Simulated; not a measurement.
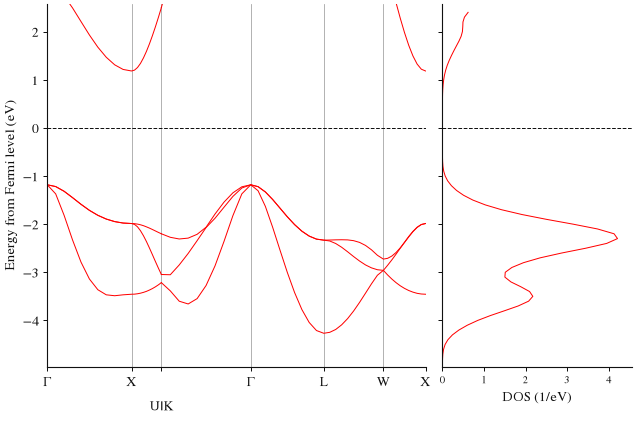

Band structure and density of states. Energies are counted from the Fermi level. The DOS curve is built from the levels of the k mesh with Gaussians 0.55 eV wide, which also blur the band edges; ripples of that width can come from the mesh.

### Which of these calculations gave it?
A. AlGa$_{3}$As$_{4}$ (ordered alloy on zincblende lattice), space group R3m (No. 160), 8 atoms in the primitive cell, relaxed with r2SCAN (a = 4.011 Å, c = 39.251 Å (hexagonal axes)); PBE
B. rocksalt CaS, space group Fm-3m (No. 225), 2 atoms in the primitive cell, relaxed with r2SCAN (cubic a = 5.696 Å); PBE
C. bcc Li, space group Im-3m (No. 229), 1 atom in the primitive cell (cubic a = 3.509 Å); r2SCAN

B. The bands leave a gap. The gap along this path is 2.36 eV and indirect, from the valence-band top at Γ to the conduction-band bottom at X; the smallest direct gap is 3.17 eV, at X. Three bands meet at the valence-band top at Γ: it is triply degenerate (spin aside). A face-centred cubic lattice: the path Γ–X–U|K–Γ–L–W–X runs through the special points of its Brillouin zone.

Computed with an electronic-structure code: PBE, built-in PAW set, no spin polarisation, no spin-orbit coupling, 8×8×8 k mesh, 420 eV cutoff.

LDA, GGA and most meta-GGA functionals understate gaps.

Wall times: r2SCAN band structure, 1.8 s on one thread of Intel Xeon Platinum 8259CL (Skylake/Cascade Lake); PBE band structure (2 runs, 2 to 8 atoms), 0.91 to 36 s each on 2 threads of AMD EPYC 7R13 (Zen 3). Each time covers all that its run computed. The hosts were shared with other jobs. The program was a development build.
